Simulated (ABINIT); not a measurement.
# Geometry relaxation of Au (part 1 of 2)

System: Au (1 atom in the cell).
Method: Kohn-Sham DFT of a periodic cell, PBE, JTH PAW PBE v2.0, no spin polarisation (ABINIT 10.8.3).

The structure derives from an entry of the Crystallography Open Database.

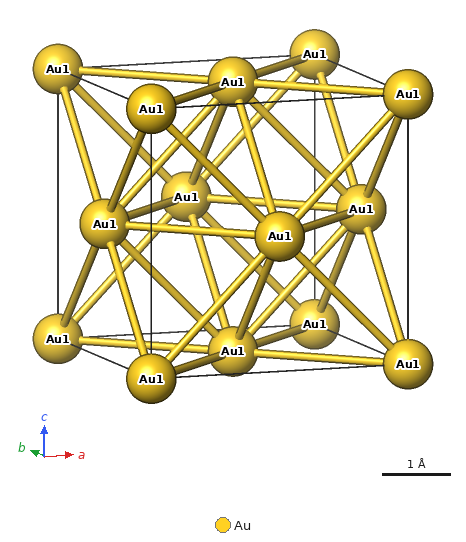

Figure 1. The input geometry (ball-and-stick view of the cell 4 times as large as that of the calculation, set on its symmetry axes, seen slightly off an axis; atoms are numbered from 1 in the order of the input). An atom can appear more than once, as a periodic image. Near neighbours in the periodic cell (some may lie outside the picture): Au has 12 Au at 2.88 Å.

## Key numbers

| quantity | value |
| --- | --- |
| outcome | converged |
| space group (tolerance 0.01 Å) | Fm-3m (225) |
| electrons treated | 11 |
| free energy | −929.4320 eV |
| Fermi energy | 7.501 eV |
| gap on the k-point mesh | none (metallic) |
| pressure | 5.00 GPa |
| final volume | 17.42 Å³ |
| largest force (length of the vector) at the end | under 0.001 eV/Å |
| final cell | a = 2.910 Å, b = 2.910 Å, c = 2.910 Å, α = 60.00°, β = 60.00°, γ = 60.00° |
| hardware | 1 thread of Arm Neoverse V1, 24 GiB of memory available, shared host |

## Notes

Spin–orbit coupling is left out, which matters for Au. The cell is under a pressure of 5.0 GPa at this level, so it is not at its volume of zero pressure.

## Input file
```
# Pseudopotentials
pp_dirpath "./"
pseudos "Au.GGA_PBE-JTH.xml"

# Structure
acell 3*1.0
rprim
     0.0000000000     3.8455926636     3.8455926636
     3.8455926636     0.0000000000     3.8455926636
     3.8455926636     3.8455926636     0.0000000000
ntypat 1
znucl 79
natom 1
typat 1
xred
     0.0000000000     0.0000000000     0.0000000000
chkprim 0
chksymtnons 0
tolsym 1.0e-6

# Plane-wave basis
ecut 20.0
pawecutdg 40.0
pawxcdev 0

# k points
kptopt 1
ngkpt 11 11 11
nshiftk 1
shiftk 0.0 0.0 0.0

# Exchange and correlation
ixc 11

# Bands and occupations
nband 10
occopt 3
tsmear 0.00183747

# SCF cycle
nstep 100
tolvrs 1.0e-9

# Output
iomode 3
prtwf 0
prtden 0
prteig 0
prtebands 0
enunit 2

# Relaxation
ionmov 22
ntime 60
tolmxf 0.0002
optcell 2
dilatmx 1.08
ecutsm 0.5
strtarget 3*-1.699465e-04 3*0.0
```

Command:
```bash
abinit run.abi > log 2>&1
```

## Output
```
.Version 10.8.3 of ABINIT
 Symmetries : space group Fm -3 m (#225); Bravais cF (face-center cubic)
================================================================================
 Values of the parameters that define the memory need of the present run
     intxc =       0    ionmov =      22      iscf =      17    lmnmax =      18
     lnmax =       6     mgfft =      24  mpssoang =       3    mqgrid =    3001
     natom =       1  nloc_mem =       2    nspden =       1   nspinor =       1
    nsppol =       1      nsym =      48    n1xccc =       1    ntypat =       1
    occopt =       3   xclevel =       2
       mpw =         624          nfft =       13824          nkpt =          56
 PAW method is used; the additional fine FFT grid is defined by:
   mgfftf=        36    nfftf =     46656
================================================================================
================================================================================

--------------------------------------------------------------------------------
------------- Echo of variables that govern the present computation ------------
--------------------------------------------------------------------------------
 -outvars: echo values of preprocessed input variables --------
            acell      1.0000000000E+00  1.0000000000E+00  1.0000000000E+00 Bohr
              amu      1.96966540E+02
          chkprim           0
      chksymtnons           0
          dilatmx      1.08000000E+00
             ecut      2.00000000E+01 Hartree
           ecutsm      5.00000000E-01 Hartree
           enunit           2
           ionmov          22
                       outvar_i_n : Printing only first  50 k-points.
              ixc          11
                       outvar_i_n : Printing only first  50 k-points.
         kptrlatt       11    0    0      0   11    0      0    0   11
          kptrlen      5.98233823E+01
            natom           1
            nband          10
            ngfft          24      24      24
          ngfftdg          36      36      36
             nkpt          56
            nstep         100
             nsym          48
            ntime          60
           ntypat           1
                       prtocc : prtvol=0, do not print more k-points.
           occopt           3
          optcell           2
        pawecutdg      4.00000000E+01 Hartree
         pawxcdev           0
           prtden           0
        prtebands           0
           prteig           0
            prtwf           0
            rprim      0.0000000000E+00  3.8455926636E+00  3.8455926636E+00
                       3.8455926636E+00  0.0000000000E+00  3.8455926636E+00
                       3.8455926636E+00  3.8455926636E+00  0.0000000000E+00
          spgroup         225
        strtarget     -1.69946500E-04 -1.69946500E-04 -1.69946500E-04
                       0.00000000E+00  0.00000000E+00  0.00000000E+00
           tolmxf      2.00000000E-04
           tolsym      1.00000000E-06
           tolvrs      1.00000000E-09
           tsmear      1.83747000E-03 Hartree
            typat      1
           useylm           1
                       outvars : Printing only first  50 k-points.
            znucl       79.00000

================================================================================

 chkinp: Checking input parameters for consistency.

================================================================================
== DATASET  1 ==================================================================

--- !DatasetInfo
iteration_state: {dtset: 1, }
dimensions: {natom: 1, nkpt: 56, mband: 10, nsppol: 1, nspinor: 1, nspden: 1, mpw: 624, }
cutoff_energies: {ecut:  20.0, pawecutdg:  40.0, }
electrons: {nelect:   1.10000000E+01, charge:   0.00000000E+00, occopt:   3.00000000E+00, tsmear:   1.83747000E-03, }
meta: {optdriver: 0, ionmov: 22, optcell: 2, iscf: 17, paral_kgb: 0, }
...

 Exchange-correlation functional for the present dataset will be:
  GGA: Perdew-Burke-Ernzerhof functional - ixc=11
  J.P.Perdew, K.Burke, M.Ernzerhof, PRL 77, 3865 (1996)

 Real(R)+Recip(G) space primitive vectors, cartesian coordinates (Bohr,Bohr^-1):
 R(1)=  0.0000000  3.8455927  3.8455927  G(1)= -0.1300190  0.1300190  0.1300190
 R(2)=  3.8455927  0.0000000  3.8455927  G(2)=  0.1300190 -0.1300190  0.1300190
 R(3)=  3.8455927  3.8455927  0.0000000  G(3)=  0.1300190  0.1300190 -0.1300190
 Unit cell volume ucvol=  1.1374173E+02 bohr^3
 Angles (23,13,12)=  6.00000000E+01  6.00000000E+01  6.00000000E+01 degrees

 Coarse grid specifications (used for wave-functions):

 getcut: wavevector=  0.0000  0.0000  0.0000  ngfft=  24  24  24
         ecut(hartree)=     23.328   => boxcut(ratio)=   2.02969

 Fine grid specifications (used for densities):

 getcut: wavevector=  0.0000  0.0000  0.0000  ngfft=  36  36  36
         ecut(hartree)=     46.656   => boxcut(ratio)=   2.15281

--- Pseudopotential description ------------------------------------------------
- pspini: atom type   1  psp file is ./Au.GGA_PBE-JTH.xml
 Pseudopotential format is: paw10
 basis_size (lnmax)=  6 (lmn_size= 18), orbitals=   0   0   1   1   2   2
 Spheres core radius: rc_sph= 2.50869560
 Shapefunction is SIN type: shapef(r)=[sin(pi*r/rshp)/(pi*r/rshp)]**2
 Radius for shape functions =  2.26305713
 Compensation charge density is not taken into account in XC energy/potential

   3.87212569E+02                                ecore*ucvol(ha*bohr**3)
--------------------------------------------------------------------------------

================================================================================

=== [ionmov=22] Limited-memory Broyden-Fletcher-Goldfarb-Shanno method
================================================================================

--- Iteration: ( 1/60) Internal Cycle: (1/1)
--------------------------------------------------------------------------------

---SELF-CONSISTENT-FIELD CONVERGENCE--------------------------------------------

--- !BeginCycle
iteration_state: {dtset: 1, itime: 1, icycle: 1, }
solver: {iscf: 17, nstep: 100, nline: 4, wfoptalg: 10, }
tolerances: {tolvrs: 1.00E-09, }
...

     iter   Etot(hartree)      deltaE(h)  residm     nres2
 ETOT  1  -33.996518633177    -3.400E+01 4.695E-01 1.695E+01
 ETOT  2  -34.211244208698    -2.147E-01 4.875E-02 1.868E+01
 ETOT  3  -34.159428428099     5.182E-02 2.169E-02 4.197E+00
 ETOT  4  -34.153203606679     6.225E-03 6.939E-03 5.477E-01
 ETOT  5  -34.154479615121    -1.276E-03 6.570E-03 1.380E-01
 ETOT  6  -34.154896149014    -4.165E-04 2.504E-03 1.014E-02
 ETOT  7  -34.154978423174    -8.227E-05 2.250E-03 3.526E-03
 ETOT  8  -34.154973169793     5.253E-06 1.358E-03 3.546E-03
 ETOT  9  -34.154971877119     1.293E-06 9.610E-04 2.978E-04
 ETOT 10  -34.154972740539    -8.634E-07 8.687E-04 1.810E-06
 ETOT 11  -34.154972813698    -7.316E-08 4.938E-04 4.069E-07
 ETOT 12  -34.154972813595     1.032E-10 4.873E-04 5.112E-07
 ETOT 13  -34.154972824011    -1.042E-08 4.340E-04 4.220E-06
 ETOT 14  -34.154972819022     4.989E-09 3.231E-04 1.220E-06
 ETOT 15  -34.154972817603     1.419E-09 3.782E-04 2.750E-07
 ETOT 16  -34.154972817494     1.091E-10 2.539E-04 2.969E-08
 ETOT 17  -34.154972817500    -5.684E-12 3.050E-04 4.861E-09
 ETOT 18  -34.154972817520    -2.052E-11 1.984E-04 2.695E-10

 At SCF step   18       nres2   =  2.70E-10 < tolvrs=  1.00E-09 =>converged.

 Cartesian components of stress tensor (hartree/bohr^3)
  sigma(1 1)= -3.77935581E-04  sigma(3 2)=  0.00000000E+00
  sigma(2 2)= -3.77935581E-04  sigma(3 1)=  0.00000000E+00
  sigma(3 3)= -3.77935581E-04  sigma(2 1)=  0.00000000E+00

--- !ResultsGS
iteration_state: {dtset: 1, itime: 1, icycle: 1, }
comment   : Summary of ground state results
lattice_vectors:
- [  0.0000000,   3.8455927,   3.8455927, ]
- [  3.8455927,   0.0000000,   3.8455927, ]
- [  3.8455927,   3.8455927,   0.0000000, ]
lattice_lengths: [   5.43849,    5.43849,    5.43849, ]
lattice_angles: [ 60.000,  60.000,  60.000, ] # degrees, (23, 13, 12)
lattice_volume:   1.1374173E+02
convergence: {deltae: -2.052E-11, res2:  2.695E-10, residm:  1.984E-04, diffor: null, }
etotal    :  -3.41549728E+01
entropy   :   0.00000000E+00
fermie    :   2.92231615E-01
cartesian_stress_tensor: # hartree/bohr^3
- [ -3.77935581E-04,   0.00000000E+00,   0.00000000E+00, ]
- [  0.00000000E+00,  -3.77935581E-04,   0.00000000E+00, ]
- [  0.00000000E+00,   0.00000000E+00,  -3.77935581E-04, ]
pressure_GPa:   1.1119E+01
xred      :
- [  0.0000E+00,   0.0000E+00,   0.0000E+00, Au]
cartesian_forces: # hartree/bohr
- [ -0.00000000E+00,  -0.00000000E+00,  -0.00000000E+00, ]
force_length_stats: {min:   0.00000000E+00, max:   0.00000000E+00, mean:   0.00000000E+00, }
...

 Integrated electronic density in atomic spheres:
 ------------------------------------------------
 Atom  Sphere_radius  Integrated_density
    1        2.50870          9.51163023

---OUTPUT-----------------------------------------------------------------------

 Cartesian coordinates (xcart) [bohr]
  0.00000000000000E+00  0.00000000000000E+00  0.00000000000000E+00
 Reduced coordinates (xred)
  0.00000000000000E+00  0.00000000000000E+00  0.00000000000000E+00
 Cartesian forces (fcart) [Ha/bohr]; max,rms= 0.00000E+00 0.00000E+00 (free atoms)
 -0.00000000000000E+00 -0.00000000000000E+00 -0.00000000000000E+00
 Gradient of E wrt nuclear positions in reduced coordinates (gred)
  0.00000000000000E+00  0.00000000000000E+00  0.00000000000000E+00
 Scale of Primitive Cell (acell) [bohr]
  1.00000000000000E+00  1.00000000000000E+00  1.00000000000000E+00
 Real space primitive translations (rprimd) [bohr]
  0.00000000000000E+00  3.84559266360000E+00  3.84559266360000E+00
  3.84559266360000E+00  0.00000000000000E+00  3.84559266360000E+00
  3.84559266360000E+00  3.84559266360000E+00  0.00000000000000E+00
 Unitary Cell Volume (ucvol) [Bohr^3]=  1.13741732074631E+02
 Angles (23,13,12)= [degrees]
  6.00000000000000E+01  6.00000000000000E+01  6.00000000000000E+01
 Lengths [Bohr]
  5.43848930022560E+00  5.43848930022560E+00  5.43848930022560E+00
 Stress tensor in cartesian coordinates (strten) [Ha/bohr^3]
 -3.77935581336648E-04  0.00000000000000E+00  0.00000000000000E+00
  0.00000000000000E+00 -3.77935581336641E-04  0.00000000000000E+00
  0.00000000000000E+00  0.00000000000000E+00 -3.77935581336634E-04
 Total energy (etotal) [Ha]= -3.41549728175202E+01

--- Iteration: ( 2/60) Internal Cycle: (1/1)
--------------------------------------------------------------------------------

---SELF-CONSISTENT-FIELD CONVERGENCE--------------------------------------------

--- !BeginCycle
iteration_state: {dtset: 1, itime: 2, icycle: 1, }
solver: {iscf: 17, nstep: 100, nline: 4, wfoptalg: 10, }
tolerances: {tolvrs: 1.00E-09, }
...

     iter   Etot(hartree)      deltaE(h)  residm     nres2
 ETOT  1  -34.155487821859    -3.416E+01 1.688E-04 2.401E-01
 ETOT  2  -34.155698954410    -2.111E-04 1.108E-04 1.646E-02
 ETOT  3  -34.155647511264     5.144E-05 9.958E-05 3.057E-03
 ETOT  4  -34.155648054464    -5.432E-07 8.071E-05 1.088E-03
 ETOT  5  -34.155647941140     1.133E-07 8.442E-05 4.555E-05
 ETOT  6  -34.155648146935    -2.058E-07 6.863E-05 2.817E-05
 ETOT  7  -34.155648188027    -4.109E-08 6.746E-05 4.243E-06
 ETOT  8  -34.155648182796     5.232E-09 5.589E-05 1.506E-06
 ETOT  9  -34.155648189909    -7.114E-09 5.408E-05 9.489E-07
 ETOT 10  -34.155648189378     5.316E-10 4.484E-05 1.652E-07
 ETOT 11  -34.155648189338     3.958E-11 4.332E-05 4.450E-10

 At SCF step   11       nres2   =  4.45E-10 < tolvrs=  1.00E-09 =>converged.

 Cartesian components of stress tensor (hartree/bohr^3)
  sigma(1 1)= -2.55233559E-04  sigma(3 2)=  0.00000000E+00
  sigma(2 2)= -2.55233559E-04  sigma(3 1)=  0.00000000E+00
  sigma(3 3)= -2.55233559E-04  sigma(2 1)=  0.00000000E+00
```
